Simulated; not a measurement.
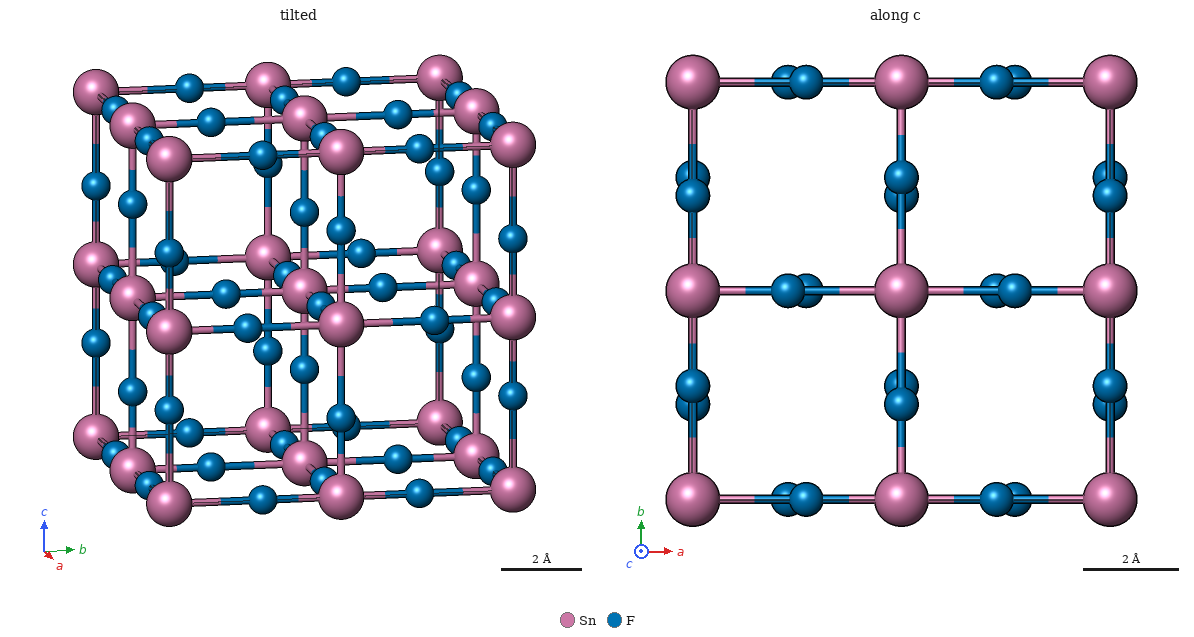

Figure: ball-and-stick view slightly off an axis and along the c axis. The edges of the conventional unit cell are marked.

SnF3, space group Fm-3m (No. 225), a = 8.80 Å, b = 8.80 Å, c = 8.80 Å, α = 90.00°, β = 90.00°, γ = 90.00°.

Run with DFT PBE, scalar-relativistic, plane waves, PAW and these settings: E_cut = 420 eV, k-points about 0.21 Å⁻¹ apart, Gaussian smearing of 0.02 eV, no spin polarisation.

What is the electronic character?

A semiconductor at this level, with a gap of 2.85 eV on the k-mesh (the true edges may lie between mesh points, so the gap can be somewhat smaller).

The structure comes from a measured structure from the Crystallography Open Database. Earlier steps of the study may have refined or changed the cell and positions. It went into a calculation with the program.

Run time: the run behind this (8 atoms in its input, 2 SCF iterations) took 8.4 s of wall time on one thread of AMD EPYC 7R43 (Zen 3), with a peak memory of 0.47 GiB. The host was shared with other jobs. The program was a development build.
